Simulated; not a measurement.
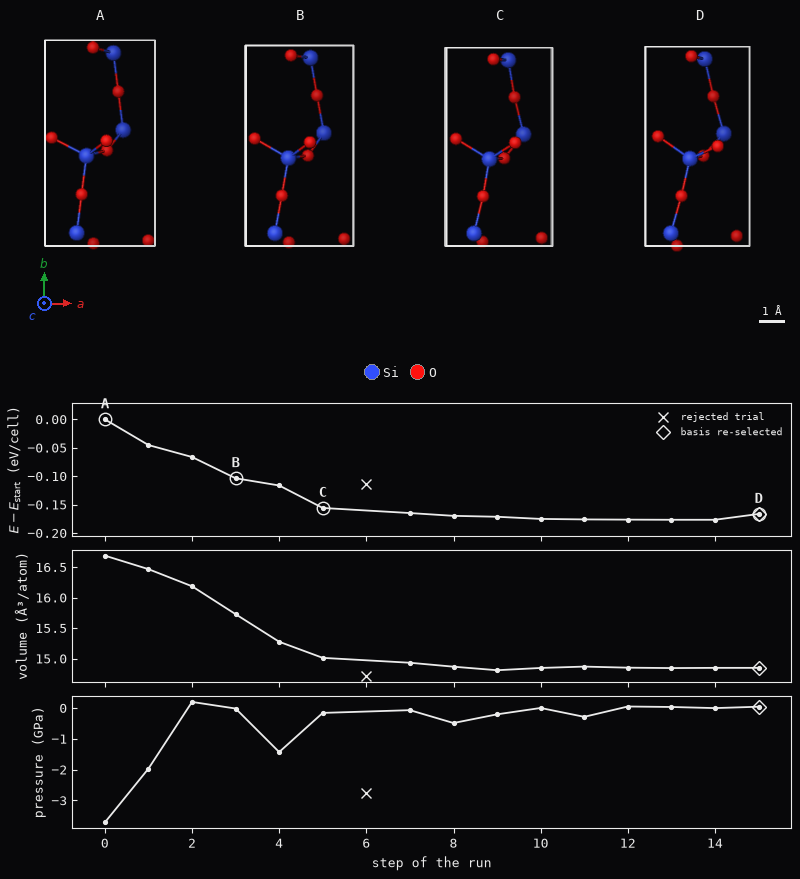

Frames of a relaxation of a crystal of SiO2 (set up in P2_1), marked on the history of the run. Style: ball-and-stick. Shown: the cell of the calculation, along the c axis.

All numbers below come from DFT r2SCAN, scalar-relativistic, plane waves, PAW.

Input file:
```yaml
crystal:
  lattice:
    - [5.186797, 0.0, 0.0]
    - [0.0, 8.464716, 0.0]
    - [-2.551056, 0.0, 4.561638]
  atoms:
    - { symbol: Si, position: [0.622418, 0.93879, 0.352393] }
    - { symbol: Si, position: [0.377582, 0.43879, 0.647607] }
    - { symbol: Si, position: [0.289101, 0.06358, 0.685681] }
    - { symbol: Si, position: [0.710899, 0.56358, 0.314319] }
    - { symbol: O, position: [0.938629, 0.026641, 0.529064] }
    - { symbol: O, position: [0.061371, 0.526641, 0.470936] }
    - { symbol: O, position: [0.440817, 0.012241, 0.026405] }
    - { symbol: O, position: [0.563709, 0.465108, 0.476241] }
    - { symbol: O, position: [0.333517, 0.251141, 0.665983] }
    - { symbol: O, position: [0.559183, 0.512241, 0.973595] }
    - { symbol: O, position: [0.436291, 0.965108, 0.523759] }
    - { symbol: O, position: [0.666483, 0.751141, 0.334017] }
basis:
  ecutwfc: 500
kpoints:
  mp_grid: { grid: [6, 4, 6] }
hamiltonian:
  xc: r2scan
scf:
  occupations: { method: gaussian, width: 0.02 }
output:
  forces: true
  stress: true
  eigenvalues: true
relax:
  adjacent_minimum: "off"
  f_tol: 0.005
  max_steps: 80
  cell: { stress_tol: 0.05 }
```

Launched with:
```bash
dft run input.yaml --threads 2 --pin off --max-ram 5120MiB --backend cpu --events-out ev --progress --plain --runs-dir out
```

Question: What happens along the run?

Answer: The largest moves relative to the cell, 0.61 Å, are those of O7 and O10. O10 goes roughly along [3 0 1]. By element the largest moves are O 0.61 Å, Si 0.22 Å. The drawn cell changes as follows: a 5.187 → 4.928 Å (−5.0 %), b 8.465 → 8.202 Å (−3.1 %), c 5.227 → 5.051 Å (−3.4 %); the volume changes by −11.0 %. Some distances before and after: Si1–O12 1.614 → 1.602 Å, Si1–O11 1.621 → 1.612 Å. Bond angles that change, for instance: Si1–O7–Si3 170.2° → 144.0°, Si1–O5–Si3 162.4° → 144.5°, Si1–O11–Si3 156.8° → 144.6°. The space group (tolerance 0.01 Å) goes from P2_1 (No. 4) to C222_1 (No. 20). After 13 accepted moves (15 points after the start) the energy has fallen by 0.166 eV per cell of the calculation. Largest force component: 0.15 eV/Å at the start, 0.00055 eV/Å at the end. Pressure: −3.71 GPa at the start and 0.04 GPa at the end. The line search rejected the trial step at point 6 of the run, counted from 0. The SCF was repeated once at an unchanged geometry on a basis and grid sized afresh for the cell, which shifted the energy by 10.2 meV per cell of the calculation at most. The run took 18 min on 2 threads of Intel(R) Xeon(R) Platinum 8259CL CPU @ 2.50GHz (Skylake/Cascade Lake) (shared host), peak memory 1.2 GiB. Energy changes below include the shifts from bases selected anew. From step 0 to 3: O atoms move most (0.22 Å), volume −5.8 %, energy −0.104 eV per cell of the calculation. From step 3 to 5: O atoms move most (0.31 Å), volume −4.6 %, energy −52.2 meV per cell of the calculation. From step 5 to 15: O atoms move most (0.31 Å), volume −1.1 %, energy −10.6 meV per cell of the calculation.

```tsv
step	E − E(0), meV/atom	largest force component, eV/Å	pressure, GPa	volume, Å³/atom	note
0	0.00	0.1468	-3.71	16.690	
1	-3.76	0.0425	-1.97	16.468	
2	-5.52	0.0904	0.20	16.188	
3	-8.63	0.0362	-0.01	15.730	
4	-9.69	0.1685	-1.43	15.277	
5	-12.98	0.0604	-0.16	15.013	
6	-9.52	0.3721	-2.75	14.714	rejected
7	-13.73	0.0338	-0.07	14.933	
8	-14.14	0.0567	-0.48	14.868	
9	-14.27	0.1632	-0.20	14.810	
10	-14.59	0.0055	0.00	14.848	
11	-14.66	0.0471	-0.28	14.870	
12	-14.69	0.0489	0.05	14.852	
13	-14.71	0.0174	0.04	14.846	
14	-14.71	0.0003	0.00	14.849	
15	-13.86	0.0005	0.04	14.849	same geometry, new basis
```
